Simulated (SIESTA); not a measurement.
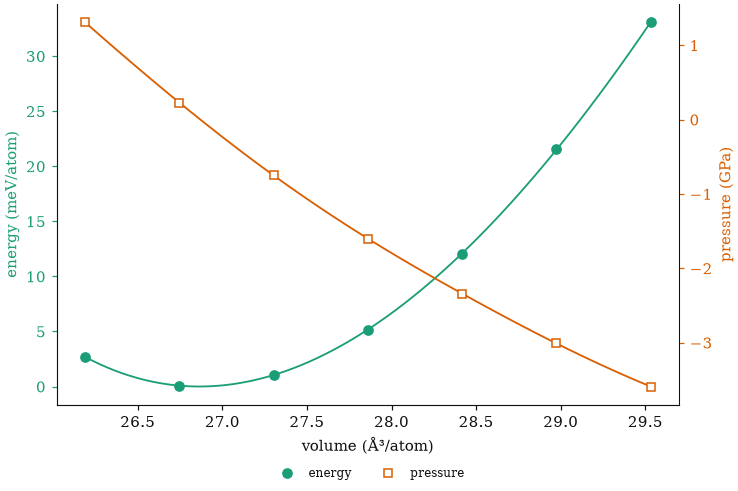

The figure shows the energy and pressure against volume for CuI, space group F-43m (No. 216).

Cell as given: a = 4.287 Å, b = 4.287 Å, c = 4.287 Å, α = 60.00°, β = 60.00°, γ = 60.00°; 2 atoms.

Calculation (SIESTA 5.4.2): DFT in numerical atomic orbitals with pseudopotentials, no spin polarisation; energies at scaled volumes of the given cell, shape and fractions fixed, counted from the fit's minimum, third-order Birch-Murnaghan fit. Level: PBEsol.

- k mesh: 8×8×8
- occupations: Fermi–Dirac
- smearing width: 0.05 eV
- potentials: PseudoDojo 0.4 standard, converted to PSML, two zetas on semicore shells
- program settings: basis DZP, mesh cutoff 800 Ry

> How stiff is the solid, and where is its volume at rest?

A third-order Birch–Murnaghan fit gives V0 = 26.86 Å³/atom, B0 = 48.2 GPa and B′ = 4.9.

> What does the pressure do across the range?

It falls from 1.31 GPa at volume 26.19 Å³/atom to −3.59 GPa at 29.53 Å³/atom, and changes sign near 26.88 Å³/atom.

Keep in mind: mulliken charges mean little with such far-reaching orbitals; short basis over semicore shells.

Run time: the PBEsol equation of state behind this (2 atoms in its input) took 2.1 min of wall time on one thread of AMD EPYC 9R45 (Zen 5). The host was shared with other jobs.
